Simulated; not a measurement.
The structure in question:

```
Cs
1.0
     6.28620    0.00000    0.00000
     0.00000    6.28620    0.00000
     0.00000    0.00000    6.28620
Cs
2
Cartesian
  0.0000 0.0000 0.0000
  3.1431 3.1431 3.1431
```

> Work out the structure from the coordinates.

The element is caesium. Symmetry: Im-3m (No. 229), body-centred cubic lattice. Prototype: body-centred cubic (W type). The cell holds two atoms. Each Cs atom is coordinated by eight Cs in a cubic arrangement at 5.44 Å. The bonds build a three-dimensional framework.

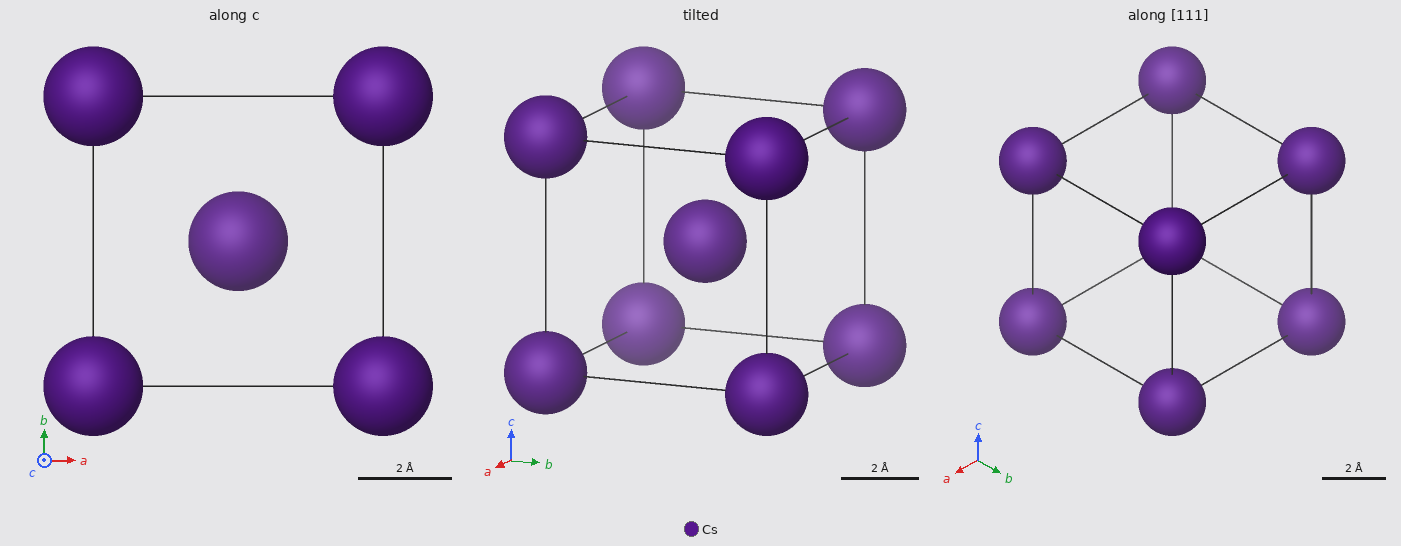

View along the c axis, slightly off an axis and along [111], drawn as a spheres-only model. The wireframe shows the conventional unit cell.

The structure was taken from a measured structure from the Crystallography Open Database. The cell was then strained or its atoms displaced on purpose. The program was used for an electronic-structure calculation on it.

Run time: the PBEsol single point behind this needed 8.1 s of wall time on one thread (processor not recorded). Launch command: `dft run input.yaml --threads 1 --pin off --max-ram 1331MiB --backend cpu --events-out ev --progress --plain --runs-dir out`. The program was a development build.
